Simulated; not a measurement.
# Single-point calculation, with input and output: Al₁₆SiAs₁₆Cl₄ (part 1 of 2)

System: Al₁₆SiAs₁₆Cl₄ (slab, 37 atoms in the cell).
Method: DFT PBE+D3(BJ), scalar-relativistic, plane waves, PAW, no spin polarisation.

The structure derives from an entry of the Crystallography Open Database. It belongs to a series of runs on one base structure; here: the whole at its places in the relaxed adsorbed structure. Figures and captions count atoms from 1; the log counts them from 0 in places.

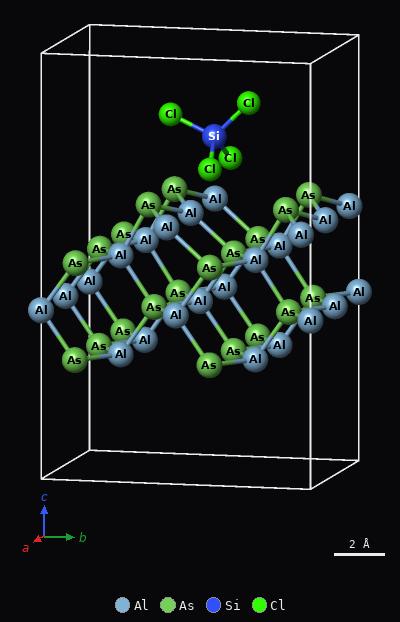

**Figure 1.** The structure (ball-and-stick view of the cell of the calculation, with the vacuum cut short, seen slightly off an axis).

## Input
```yaml
crystal:
  lattice:
    - [8.0103882437, 0.0, 0.0]
    - [0.0, 11.3283996941, 0.0]
    - [0.0, 0.0, 26.3517911828]
  atoms:
    - { symbol: Al, position: [0.25, 0.75, 0.3035846764] }
    - { symbol: Al, position: [0.25, 0.25, 0.3035846764] }
    - { symbol: Al, position: [0.75, 0.75, 0.3035846764] }
    - { symbol: Al, position: [0.75, 0.25, 0.3035846764] }
    - { symbol: As, position: [0.5, 0.125, 0.3035846764] }
    - { symbol: As, position: [0.5, 0.625, 0.3035846764] }
    - { symbol: As, position: [0.0, 0.125, 0.3035846764] }
    - { symbol: As, position: [0.0, 0.625, 0.3035846764] }
    - { symbol: Al, position: [0.5, 0.5, 0.379579399] }
    - { symbol: Al, position: [0.5, 0.0, 0.379579399] }
    - { symbol: Al, position: [0.0, 0.5, 0.379579399] }
    - { symbol: Al, position: [0.0, 0.0, 0.379579399] }
    - { symbol: As, position: [0.75, 0.875, 0.379579399] }
    - { symbol: As, position: [0.75, 0.375, 0.379579399] }
    - { symbol: As, position: [0.25, 0.875, 0.379579399] }
    - { symbol: As, position: [0.25, 0.375, 0.379579399] }
    - { symbol: Al, position: [0.749932293, 0.2499181502, 0.4582793619] }
    - { symbol: Al, position: [0.7498882605, 0.751352247, 0.4592494] }
    - { symbol: Al, position: [0.2500649893, 0.2541781959, 0.4597617065] }
    - { symbol: Al, position: [0.2500314213, 0.7503142546, 0.4591234301] }
    - { symbol: As, position: [-0.0006079164, 0.6261348034, 0.4562975724] }
    - { symbol: As, position: [0.0018622448, 0.1282942077, 0.4553612501] }
    - { symbol: As, position: [0.5005761209, 0.626037907, 0.4562492296] }
    - { symbol: As, position: [0.4981010256, 0.128226867, 0.4553643348] }
    - { symbol: Al, position: [0.0013319766, -0.0349127127, 0.5134507301] }
    - { symbol: Al, position: [-0.0020885095, 0.4653357025, 0.5166726284] }
    - { symbol: Al, position: [0.4983788002, -0.0349417721, 0.513477327] }
    - { symbol: Al, position: [0.5025345804, 0.4659126215, 0.5170096923] }
    - { symbol: As, position: [0.2501434458, 0.3606505043, 0.5411862904] }
    - { symbol: As, position: [0.2498376767, 0.8596078945, 0.5401933171] }
    - { symbol: As, position: [0.7501850477, 0.3541507045, 0.5392039304] }
    - { symbol: As, position: [0.7498819689, 0.8635317502, 0.5394224173] }
    - { symbol: Si, position: [0.7470804163, 0.597782359, 0.6497909388] }
    - { symbol: Cl, position: [0.7446193291, 0.725111531, 0.7040398824] }
    - { symbol: Cl, position: [0.5348012493, 0.6193572684, 0.6068779332] }
    - { symbol: Cl, position: [0.7460172306, 0.4350631022, 0.6816168448] }
    - { symbol: Cl, position: [0.9612697222, 0.6198553961, 0.6081414094] }
basis:
  ecutwfc: 420
kpoints:
  mp_grid: { grid: [2, 2, 1] }
hamiltonian:
  xc: pbe
  dispersion: d3bj
scf:
  occupations: { method: gaussian, width: 0.05 }
output:
  forces: true
  eigenvalues: true
  write_density: true
  volumetric_format: npy
efield:
  axis: 3
  dipole_correction: true
  ramp_width: 0.04
```

Hardware: 4 threads of Arm Neoverse V2, 24 GiB of memory available, shared host.

Launch command:
```bash
dft run input.yaml --threads 4 --pin off --max-ram 10240MiB --backend cpu --events-out ev --progress --plain --runs-dir out
```

## Log
```
Engine: dft, aarch64-unknown-linux-gnu
Pseudopotentials: kind: paw
Pseudopotential: Al, paw, valence charge 3, recommended cutoff 420 eV (normal), Al.paw
Pseudopotential: As, paw, valence charge 15, recommended cutoff 420 eV (normal), As.paw
Pseudopotential: Si, paw, valence charge 4, recommended cutoff 420 eV (normal), Si.paw
Pseudopotential: Cl, paw, valence charge 7, recommended cutoff 420 eV (normal), Cl.paw
Functional definition: PBE
  parameter kappa = 0.804
  parameter beta = 0.06672455060314922
  exchange = pbe_x(kappa = kappa, mu = beta*pi^2/3)
  correlation = pbe_c(beta = beta)
Crystal: 37 atoms, lattice volume = 2391.290 Å³
Basis set: ecut = 420 eV, 46695 PW (Γ), exchange–correlation on 108×160×360 points (8 copies of the dense FFT grid, shifted against one another)
Bands: 197, of which v1, the nominal top of the filled ones, is band 160 counted from 1 (159 counted from 0)
Symmetry: 1 space group operations
Space group: P1 (ITA 1), of the structure as read, at distance tolerance 1.3e-4 Å
k-points: 4
Non-local potential: Al, projectors of the file, l = 0: 2, l = 1: 2, l = 2: 1
Non-local potential: As, projectors of the file, l = 0: 2, l = 1: 2, l = 2: 3, l = 3: 1
Non-local potential: Si, projectors of the file, l = 0: 2, l = 1: 2, l = 2: 2
Non-local potential: Cl, projectors of the file, l = 0: 2, l = 1: 2, l = 2: 2
PAW form: soft (Blöchl's): semilocal exchange-correlation on the pseudo side does not see the compensation charge
PAW one-centre angular grid: Al, 110 points (default); XC on 64 Gauss nodes
PAW one-centre angular grid: As, 590 points (default); XC on 64 Gauss nodes
PAW one-centre angular grid: Si, 110 points (default); XC on 64 Gauss nodes
PAW one-centre angular grid: Cl, 110 points (default); XC on 64 Gauss nodes
Initial density: superposition of atomic densities (neutral atoms: chi_scale 0, normalization atom), corrected by the library's trained network
Initial wavefunctions: pseudopotential atomic-orbital guess
Functional: x = pbe(κ = 0.804, μ = 0.2195149727645171), c = pbe(β = 0.06672455060314922)
SCF iter   1: F=—  HF=-91270.613349 eV  |F-HF|=—  |Δ(HF+E_count)|=         —  Δρ=1.38e-3  dr2=1.66e-1  ethr=1.77e-3  p=-0.067 e·Å  D=-5.05e-3 V/Å  ΔV_dip=0.13 eV  dr2_dipole=1.69e-3  V_vac-E_F(+/−)=4.55/4.42 eV  ⟨swp⟩=8.0  Hψ=3443  notcnv=0  defer=15
efield: sawtooth ramp at fractional position 0.9838 (placed from the atoms, in the widest stretch of the axis that holds none; the zero of the levels goes with the place), width 0.0400; the density the first Hamiltonian is built on has a dipole p = -0.067 e·Å; the dipole correction subtracts the counter field D = -5.05e-3 V/Å, which shifts the + side's vacuum level by +0.13 eV against the − side's; the planar-averaged density in the ramp window peaks in size at 1.4e-5 e/Å³
preconditioner: auto → Resta (q_TF=auto, 1.951 Å⁻¹)  ε∞=2.4  [insulator: Δε(μ)=1.044 eV  Ē_g=7.859 eV  σ=0.050 eV  W_gap=1.00  n_scr=310 (ndim 8)  ℏωp=9.4 eV  f_vac=0.587  D(μ)=0.00/eV (n_scr^D=0)  ε∞_Penn≈2.4  vacuum switching on, ρ_ref=4.5e-3 e/Å³]
SCF iter   2: F=—  HF=-91270.577258 eV  |F-HF|=—  |Δ(HF+E_count)|=   3.61e-2  Δρ=6.81e-4  dr2=2.21e-2  ethr=5.20e-5  p=0.039 e·Å  D=2.98e-3 V/Å  ΔV_dip=-0.08 eV  dr2_dipole=9.19e-4  V_vac-E_F(+/−)=4.28/4.36 eV  ⟨swp⟩=2.0  Hψ=1186  notcnv=0  defer=117
SCF iter   3: F=—  HF=-91270.577051 eV  |F-HF|=—  |Δ(HF+E_count)|=   2.08e-4  Δρ=3.00e-4  dr2=7.07e-3  ethr=6.90e-6  p=0.112 e·Å  D=8.48e-3 V/Å  ΔV_dip=-0.22 eV  dr2_dipole=7.47e-4  V_vac-E_F(+/−)=4.12/4.35 eV  ⟨swp⟩=2.0  Hψ=1115  notcnv=0  defer=117
SCF iter   4: F=—  HF=-91270.577954 eV  |F-HF|=—  |Δ(HF+E_count)|=   9.04e-4  Δρ=1.65e-4  dr2=7.31e-3  ethr=2.21e-6  p=0.088 e·Å  D=6.69e-3 V/Å  ΔV_dip=-0.18 eV  dr2_dipole=3.02e-3  V_vac-E_F(+/−)=4.14/4.31 eV  ⟨swp⟩=2.0  Hψ=881  notcnv=0  defer=117
SCF iter   5: F=—  HF=-91270.577212 eV  |F-HF|=—  |Δ(HF+E_count)|=   7.42e-4  Δρ=7.99e-5  dr2=3.27e-4  ethr=2.21e-6  p=0.120 e·Å  D=9.09e-3 V/Å  ΔV_dip=-0.24 eV  dr2_dipole=4.77e-5  V_vac-E_F(+/−)=4.08/4.32 eV  ⟨swp⟩=2.0  Hψ=789  notcnv=0  defer=117
SCF iter   6: F=—  HF=-91270.577297 eV  |F-HF|=—  |Δ(HF+E_count)|=   8.52e-5  Δρ=3.07e-5  dr2=3.94e-5  ethr=1.02e-7  p=0.118 e·Å  D=8.96e-3 V/Å  ΔV_dip=-0.24 eV  dr2_dipole=1.97e-6  V_vac-E_F(+/−)=4.08/4.32 eV  ⟨swp⟩=2.2  Hψ=1084  notcnv=0  defer=129
SCF iter   7: F=—  HF=-91270.577289 eV  |F-HF|=—  |Δ(HF+E_count)|=   8.26e-6  Δρ=1.15e-5  dr2=1.13e-5  ethr=1.23e-8  p=0.117 e·Å  D=8.85e-3 V/Å  ΔV_dip=-0.23 eV  dr2_dipole=1.53e-7  V_vac-E_F(+/−)=4.08/4.32 eV  ⟨swp⟩=2.0  Hψ=945  notcnv=0  defer=129
SCF iter   8: F=—  HF=-91270.577292 eV  |F-HF|=—  |Δ(HF+E_count)|=   2.89e-6  Δρ=4.08e-6  dr2=6.15e-7  ethr=3.53e-9  p=0.116 e·Å  D=8.80e-3 V/Å  ΔV_dip=-0.23 eV  dr2_dipole=2.11e-9  V_vac-E_F(+/−)=4.08/4.32 eV  ⟨swp⟩=2.0  Hψ=868  notcnv=0  defer=129
SCF iter   9: F=—  HF=-91270.577292 eV  |F-HF|=—  |Δ(HF+E_count)|=   6.75e-7  Δρ=1.49e-6  dr2=1.18e-7  ethr=1.92e-10  p=0.116 e·Å  D=8.78e-3 V/Å  ΔV_dip=-0.23 eV  dr2_dipole=1.69e-10  V_vac-E_F(+/−)=4.08/4.32 eV  ⟨swp⟩=2.0  Hψ=958  notcnv=0  defer=129
SCF iter  10: F=-91270.577293 eV  HF=-91270.577293 eV  |F-HF|=4.02e-9  |Δ(HF+E_count)|=   6.51e-8  Δρ=5.39e-7  dr2=2.18e-8  ethr=3.13e-11  p=0.116 e·Å  D=8.78e-3 V/Å  ΔV_dip=-0.23 eV  dr2_dipole=3.22e-10  V_vac-E_F(+/−)=4.08/4.32 eV  ⟨swp⟩=15.5  Hψ=4225  notcnv=0
SCF 1 converged in 10 iterations: F = -91270.577293 eV  dr2 = 2.18e-8
  greatest PAW one-centre occupation: 0.999 electrons in one spin orbital (limit 2), on the As atom at site 28 (counted from 0), in its partial waves of l = 2
```

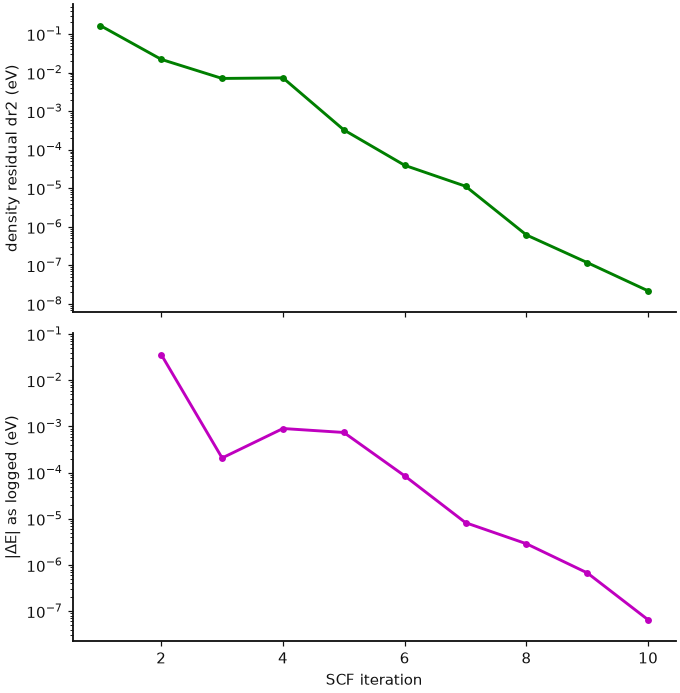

**Figure 2.** Convergence of the self-consistent field: density residual dr2 and size of the energy change against the SCF iteration. The residual falls almost steadily, with no more than small rises.

```
SCF converged after 10 iterations
Free energy (F): -91270.577293 eV
Harris-Foulkes:  -91270.577293 eV  (|F-HF|=4.02e-9)
Internal energy: -91270.577293 eV  (E = F + TS)
E sigma→0 (E₀):  -91270.577293 eV
Fermi energy:    -0.348358 eV
Dipole field:    D = 0.008773 V/Å  (p = 0.115933 e·Å, saw-weighted, corrected)
Work function:   Φ+ = 4.0847 eV   Φ− = 4.3159 eV
Levels:          The Fermi level and band energies are counted from a zero that moves with the ramp; work functions are not
--- Per-component energies (eV) ---
  E_band       = -6599.743740
  E_kinetic    = 2686.863907
  E_local      = -216267.244019  (includes V_loc(G=0)·N_el)
  E_nonlocal   = -10422.865867
  E_hartree    = 107993.383498
  E_xc         = -2373.356105
  E_vxc        = -2247.569661  (∫ρ·V_xc dr)
  E_paw        = -39992.854294  (= ΣΔE_a)
  E_vpaw       = 3659.761122  (= ΣTr[D̂ρ^β])
  E_aug_tail   = 0.000459  (compensation charges beyond the density's cutoff)
  E_efield     = 0.000509  (sawtooth field / dipole correction)
  E_vefield    = 4.575576  (∫n·V_field dr)
  E_ewald      = 67113.566460
  E_disp       = -8.071841  (pairwise vdW)
  E_smearing   = -0.000000  (= −TS)
  E_closure    = -0.000000  (closes the sum)
  Σ components = -91270.577293   (vs F -91270.577293, Δ=0.00e0)
--- Forces (eV/Å), atoms counted from 1 ---
  atom   1  Al     0.00080071    -1.08327608     1.34988212
  atom   2  Al    -0.00019893    -1.07511942     1.34625417
  atom   3  Al    -0.00075092    -1.07946924     1.33064417
  atom   4  Al     0.00005364    -1.06192067     1.34149916
  atom   5  As     0.00286745     0.33037843    -1.26354717
  atom   6  As     0.00216353     0.33451624    -1.25332601
  atom   7  As    -0.00285684     0.33028410    -1.26397599
  atom   8  As    -0.00218768     0.33381235    -1.25233689
  atom   9  Al    -0.00227929     0.41517521     0.11348064
  atom  10  Al    -0.02846772     0.39550991     0.06595829
  atom  11  Al     0.00206623     0.41886134     0.11783677
  atom  12  Al     0.02846775     0.39725869     0.06805683
  atom  13  As     0.00030372     0.33248326    -0.14670963
  atom  14  As    -0.00051962     0.34877988    -0.23117512
  atom  15  As     0.00007884     0.29046177    -0.15279912
  atom  16  As     0.00002117     0.37259920    -0.17117276
  atom  17  Al     0.00170502     0.00096062    -0.00057721
  atom  18  Al     0.00129930     0.00051333     0.00025335
  atom  19  Al    -0.00202844     0.00045285    -0.00042334
  atom  20  Al    -0.00005762    -0.00027282    -0.00031644
  atom  21  As    -0.00046114    -0.00025837    -0.00206540
  atom  22  As    -0.00070207    -0.00009098    -0.00021800
  atom  23  As    -0.00048085     0.00054333     0.00294565
  atom  24  As     0.00111493     0.00055820     0.00087052
  atom  25  Al     0.00109231    -0.00000599     0.00051326
  atom  26  Al    -0.00173220     0.00289400     0.00241225
  atom  27  Al     0.00016819    -0.00023022     0.00015222
  atom  28  Al    -0.00226779    -0.00358610    -0.00445694
  atom  29  As     0.00384091    -0.00010985     0.00117255
  atom  30  As    -0.00028700     0.00065383     0.00030223
  atom  31  As    -0.00082667     0.00176969     0.00014060
  atom  32  As    -0.00022859    -0.00224940    -0.00030245
  atom  33  Si    -0.02131893     0.00408150     0.00710098
  atom  34  Cl    -0.00106388    -0.00507491    -0.00334621
  atom  35  Cl     0.01198462     0.00128918     0.00943038
  atom  36  Cl     0.00150041     0.00090340    -0.00086981
  atom  37  Cl     0.00917169    -0.00316902    -0.01125378
  max |Σ_I F_I| component: 9.27e-5 eV/Å
--- Band table (eV) ---
  k-point 0: bands = ["-35.4409", "-35.4351", "-35.4290", "-35.4263", "-35.4251", "-35.4235", "-35.4228", "-35.4198", "-35.4173", "-35.4139", "-35.4133", "-35.4099", "-35.4084", "-35.4070", "-35.3994", "-35.3970", "-35.3950", "-35.3932", "-35.3914", "-35.3909", "-35.3905", "-35.3885", "-35.3877", "-35.3860", "-35.3790", "-35.3780", "-35.3770", "-35.3768", "-35.3758", "-35.3756", "-35.3749", "-35.3732", "-35.3605", "-35.3602", "-35.3588", "-35.3583", "-35.3530", "-35.3524", "-35.3520", "-35.3510",
      "-35.1398", "-35.1276", "-35.1095", "-35.1029", "-35.1022", "-35.0935", "-35.0893", "-35.0722", "-35.0679", "-35.0606", "-35.0598", "-35.0507", "-35.0407", "-35.0343", "-35.0253", "-35.0244", "-35.0121", "-35.0019", "-34.9897", "-34.9844", "-34.9130", "-34.9121", "-34.9076", "-34.9072", "-34.9042", "-34.9029", "-34.8992", "-34.8982", "-34.8459", "-34.8457", "-34.8367", "-34.8357", "-34.8206", "-34.8202", "-34.8117", "-34.8107", "-34.8077", "-34.8070", "-34.7985", "-34.7973",
      "-18.8739", "-17.8625", "-17.6970", "-17.6204", "-12.4798", "-11.8175", "-11.7930", "-11.6155", "-11.2990", "-11.2588", "-11.2142", "-11.2123", "-11.1528", "-10.9424", "-10.8623", "-10.6383", "-10.5925", "-10.5751", "-10.3294", "-10.3187", "-10.2817", "-7.7946", "-7.5807", "-7.5325", "-6.5315", "-6.1882", "-6.1339", "-6.0763", "-6.0697", "-5.9712", "-5.9463", "-5.8483", "-5.7027", "-5.6637", "-5.5357", "-5.4717", "-5.4570", "-5.4095", "-5.4018", "-5.3639",
      "-5.1828", "-4.7330", "-4.6487", "-4.6394", "-4.5698", "-4.3888", "-3.9112", "-3.8843", "-3.7243", "-3.7021", "-3.5227", "-3.3992", "-3.2494", "-3.0839", "-3.0293", "-2.9000", "-2.8523", "-2.8379", "-2.6892", "-2.4717", "-2.4675", "-2.2829", "-2.2752", "-2.1670", "-2.1145", "-2.0837", "-2.0724", "-2.0281", "-1.8000", "-1.7881", "-1.7416", "-1.6782", "-1.5362", "-1.4738", "-1.3217", "-1.0501", "-1.0293", "-0.9995", "-0.9649", "-0.9498",
      "0.1341", "0.1388", "0.1718", "0.2171", "0.2193", "0.8713", "1.1349", "1.2511", "1.3659", "1.6308", "1.6745", "1.7250", "1.8966", "2.0336", "2.0730", "2.1153", "2.2791", "2.3182", "2.3212", "2.5189", "2.6014", "2.6482", "2.8377", "2.8495", "2.8877", "3.0403", "3.1073", "3.1562", "3.2572", "3.3711", "3.4597", "3.5182", "3.5900", "3.6217", "3.6856", "3.6947", "3.7061"]
```

Time and hardware: the PBE+D3(BJ) single point behind this (37 atoms in its input) took 50 s on 4 threads of Arm Neoverse V2. The machine was shared with other jobs. The program was a development build.
